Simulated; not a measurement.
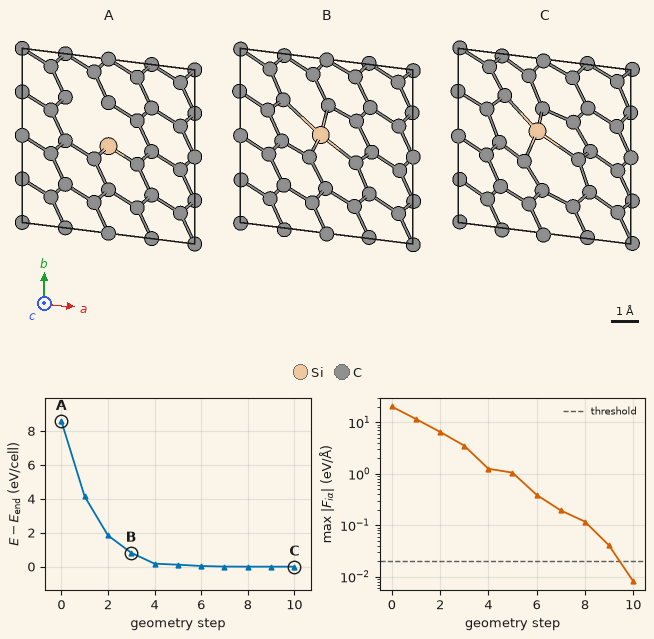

Frames of a relaxation of a defect cell of composition SiC30, marked on the history of the run. The picture is a ball-and-stick view of the cell of the calculation (origin shifted), seen along the c axis.

Case: Si on a C site beside a C vacancy, charge +0, atoms relaxed.

These are results of DFT PBE+D3(BJ), scalar-relativistic, plane waves, PAW, not measurements. Settings: plane-wave cutoff 420 eV; k-point mesh 2 × 2 × 2; occupations gaussian; smearing width 0.02 eV; mesh shifted by (0.5, 0.5, 0.5); no spin polarisation; atoms relaxed in a fixed cell; force threshold 0.02 eV/Å; at most 60 steps.

### What happens along the run?

Over 10 geometry steps the energy falls by 8.588 eV per cell of the calculation. Largest force component: 20 eV/Å at the start, 0.0081 eV/Å at the end. The atom that moves furthest is the Si atom (0.69 Å along [−1 2 −1]). By element the largest moves are Si 0.69 Å, C 0.28 Å. The cell stays as it was. Near-neighbour distances that change, for instance: C–Si 2.465 → 3.047 Å, C–Si 2.465 → 1.904 Å, C–Si 1.423 → 1.904 Å, C–C 1.423 → 1.388 Å. New near contacts form: C–Si (2.46 → 1.90 Å). Among the angles between lasting bonds that change: C–Si–C 120.0° → 89.1°, Si–C–C 120.0° → 105.4°, Si–C–C 120.0° → 105.5°. Cost: 30 s on 4 threads of AMD EPYC 9R14 (Zen 4), with other jobs on the host, peak memory 0.83 GiB. From step 0 to 3: the Si atom moves most (0.53 Å), energy −7.767 eV per cell of the calculation. From step 3 to 10: a C atom moves most (0.26 Å), energy −0.820 eV per cell of the calculation.

Limits of the set-up: the periodic images lie only 6.6 Å apart, so the values are limited by the cell's size.
